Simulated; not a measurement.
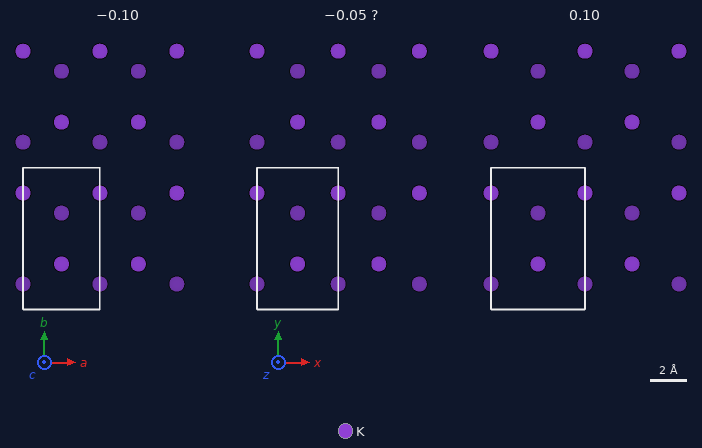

Energy scan for a crystal of K (Cmcm), in which the cell is strained along x alone, with the atoms kept at their fractional coordinates. x, y and z are the Cartesian axes of the input. The picture is a ball-and-stick view of the conventional cell (2 times the calculation's cell), repeated 2 × 2 × 1 with one cell outlined, seen along the c axis. Lengths and directions refer to the drawn axes.

Level of theory: DFT PBE+D3(BJ), scalar-relativistic, plane waves, PAW. Settings: plane-wave cutoff 420 eV; k-point mesh 12 × 12 × 6; occupations gaussian; smearing width 0.15 eV; no spin polarisation. Energies (free energies at the smearing named) are counted from the cell as listed in its source, which wasn't relaxed.

```
strain  E − E(ref) (meV/atom)
−0.100                   −3.2
−0.075                   −5.8
−0.050                      ?
 0.000                    0.0
 0.025                    5.3
 0.075                   19.3
 0.100                   27.4
```

> Fill in the missing row.

A straight line between the two neighbours gives −3.9 meV/atom. A cubic through the four nearest rows (−0.100, −0.075, 0.000, 0.025) gives, with Lagrange weights, (−0.3000)(−3.2) + (1.0000)(−5.8) + (0.5000)(0.0) + (−0.2000)(5.3) = −5.9 meV/atom. The calculation gives −5.9 meV/atom, so the cubic is right to the digits shown and the straight line 2.0 meV/atom too high, as the curve bends upwards here.

The whole profile:

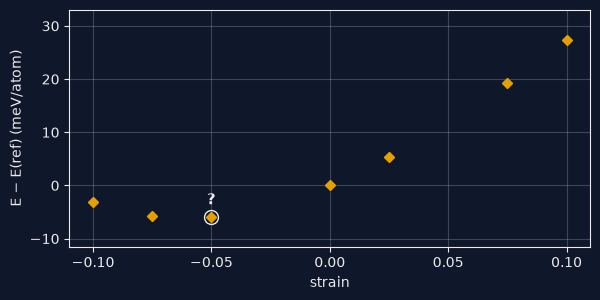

Time and hardware: 7 of the runs behind this (PBE+D3(BJ) single point; inputs of 2 atoms) needed 11 to 13 s of wall time each (median 12 s), on one thread (processor not recorded). Launch command: `dft run input.yaml --threads 1 --pin off --max-ram 1228MiB --backend cpu --events-out ev --progress --plain --runs-dir out`. The program was a development build.
